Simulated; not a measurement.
**MoTe₂: geometry relaxation**

The run: geometry relaxation of MoTe₂ (slab, 6 atoms in the cell). Method and program: DFT, PBE, dispersion d3bj, plane waves, PAW, PAW set soft_1.

The structure derives from an entry of the Crystallography Open Database. The input holds or restrains some coordinates.

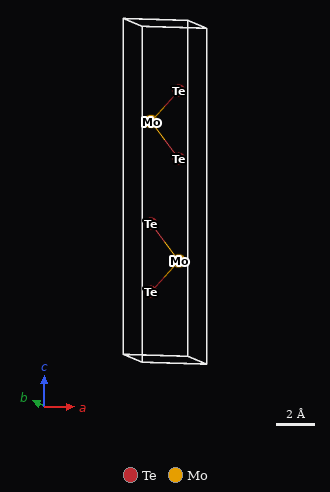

Figure 1. The starting structure (ball-and-stick view of the cell of the calculation, with the vacuum cut short, seen slightly off an axis). An atom can appear more than once, as a periodic image.

### Input file
```yaml
crystal:
  lattice:
    - [3.5038817003, 0.0, 0.0]
    - [-1.7519408501, 3.0344505643, 0.0]
    - [0.0, 0.0, 24.767719909]
  atoms:
    - { symbol: Te, position: [0.3333333333, 0.6666666667, 0.1816881011] }
    - { symbol: Mo, position: [0.6666666667, 0.3333333333, 0.2550123525] }
    - { symbol: Te, position: [0.3333333333, 0.6666666667, 0.3283368177] }
    - { symbol: Te, position: [0.6666666667, 1.3333333333, 0.4746335819] }
    - { symbol: Mo, position: [0.3333333333, 1.6666666667, 0.547952652] }
    - { symbol: Te, position: [0.6666666667, 1.3333333333, 0.6212759809] }
basis:
  ecutwfc: 420
kpoints:
  mp_grid: { grid: [9, 9, 1] }
hamiltonian:
  xc: pbe
  pseudopotentials: { kind: paw, paw: { folder: soft_1 } }
  dispersion: d3bj
scf:
  occupations: { method: gaussian, width: 0.05 }
  NELM: 400
  max_iter: 50
output:
  forces: true
  eigenvalues: true
relax:
  adjacent_minimum: "off"
  f_tol: 0.003
  max_steps: 20
  constraints: [{ site: 0 }, { sites: [1, 2, 3, 4, 5], fix: xy }]
efield:
  axis: 3
  dipole_correction: true
  ramp_width: 0.04
```

Hardware: 1 thread of Intel Xeon (Sapphire Rapids), 32 GiB of memory available, shared host.

Run as:
```bash
dft run input.yaml --threads 1 --pin off --max-ram 3072MiB --backend cpu --events-out ev --progress --plain --runs-dir out
```

### Output
```
Error: YAML parse error: error: line 23 column 3: unknown field `NELM`, expected one of max_iter, algorithm, n_extra_bands, self_checks, convergence, lower_state_search, omitted_lower_state_checks, lower_solution_reach, mixing, occupations, eigensolver, initial_density, exx
  --> <input>:23:3
   |
21 | scf:
22 |   occupations: { method: gaussian, width: 0.05 }
23 |   NELM: 400
   |   ^ unknown field `NELM`, expected one of max_iter, algorithm, n_extra_bands, self_checks, convergence, lower_state_search, omitted_lower_state_checks, lower_solution_reach, mixing, occupations, eigensolver, initial_density, exx
24 |   max_iter: 50
25 | output:
   |
```

### Outcome

- outcome: refused by the program

### What went wrong

A setting was made wrong on purpose: a keyword of another program (`scf.NELM`). The program refused the input: “YAML parse error: error: line 23 column 3: unknown field `NELM`, expected one of max_iter, algorithm, n_extra_bands, self_checks, convergence, lower_state_search, omitted_lower_state_checks, lower_solution_reach, mixing, occupations, eigensolver, initial_density, exx --> <input>:23:3 | 21 | scf: 22 | occupations: { …”

Timing: the run behind this (6 atoms in its input) lasted 0.02 s of wall time on one thread of Intel Xeon Platinum 8488C (Sapphire Rapids). The machine was shared, and the program was a development build.
